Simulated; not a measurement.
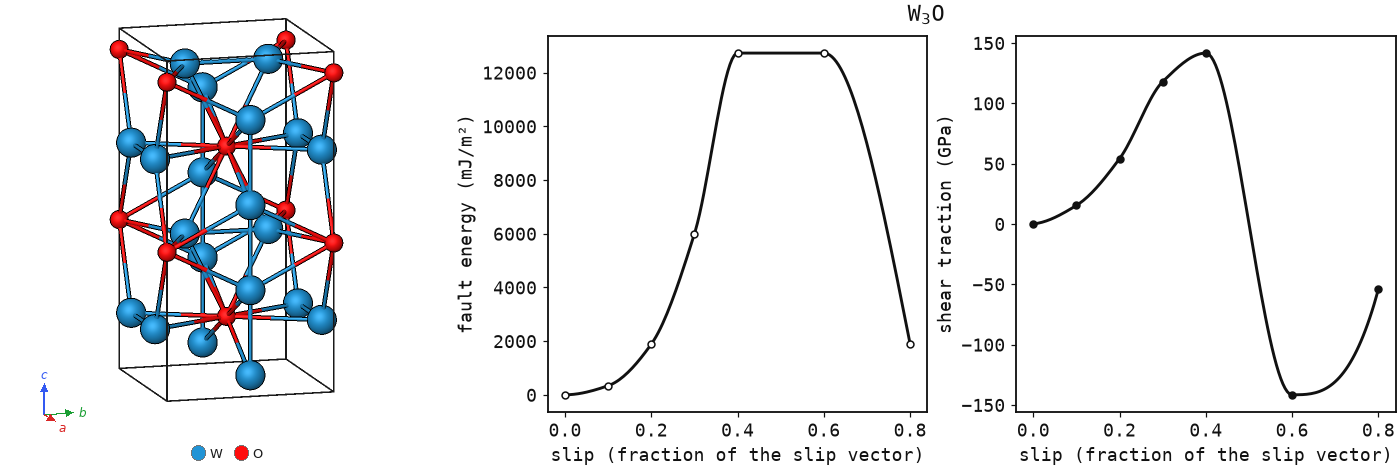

The picture above shows the fault energy and shear traction against slip for W₃O, space group Pm-3n (No. 223). The cell is drawn beside the plot.

The given structure:
```
CELL_PARAMETERS angstrom
0.00000 -4.83135 0.00000
0.00000 0.00000 -4.83135
9.66270 0.00000 0.00000
ATOMIC_POSITIONS crystal
W 0.25000 0.00000 0.18750
W 0.25000 0.00000 0.68750
W 0.50000 0.25000 0.43750
W 0.50000 0.25000 0.93750
W 0.00000 0.50000 0.06250
W 0.00000 0.50000 0.56250
W 0.75000 0.00000 0.18750
W 0.75000 0.00000 0.68750
W 0.50000 0.75000 0.43750
W 0.50000 0.75000 0.93750
W 0.00000 0.50000 0.31250
W 0.00000 0.50000 0.81250
O 0.50000 0.50000 0.18750
O 0.50000 0.50000 0.68750
O 0.00000 0.00000 0.43750
O 0.00000 0.00000 0.93750
```

Method: rigid slide of a crystal across a plane by tilting cell vector c, one fault a cell, unrelaxed, by plane-wave density functional theory with PAW datasets, free energies less that of the undisturbed cell; scalar-relativistic. Level: PBEsol, no spin polarisation.

```json
{"setting": "wave cutoff", "value": "420 eV"}
{"setting": "k mesh", "value": "8×8×4"}
{"setting": "occupations", "value": "Gaussian"}
{"setting": "smearing width", "value": "0.15 eV"}
{"setting": "k shift", "value": "(0, 0, 0) (mesh steps)"}
{"setting": "start", "value": "relaxed"}
{"setting": "height of the cut", "value": "0 (fraction of cell vector c)"}
{"setting": "slip vector", "value": "(1, 0) (multiples of cell vectors a and b)"}
```

The points at slip 0.6 and 0.8 follow from computed ones by symmetry.

**How high is the barrier to slip, and is there a metastable fault?**

The highest fault energy among the points, a lower bound to the barrier to rigid slip along this vector, is 12700 mJ/m² at slip 0.4; no local minimum, hence no metastable fault, shows among the points.

**Read off the course of the shear traction.**

It goes from 0 GPa at slip 0.0 to −54 GPa at 0.8, not monotonically, with a high of 142 GPa at 0.4 and a low of −142 GPa at 0.6.

Note: atoms far too close at some points of the scan; no spin polarisation, a magnetic state may lie lower.

Time and hardware: 5 of the runs behind this (PBEsol single point; inputs of 16 atoms) took 31 to 82 s of wall time each (median 76 s), on 2 threads of AMD EPYC 7R43 (Zen 3). Launch command: `dft run input.yaml --threads 2 --pin off --max-ram 5120MiB --backend cpu --events-out ev --progress --plain --runs-dir out`. The hosts were shared, and the program was a development build.
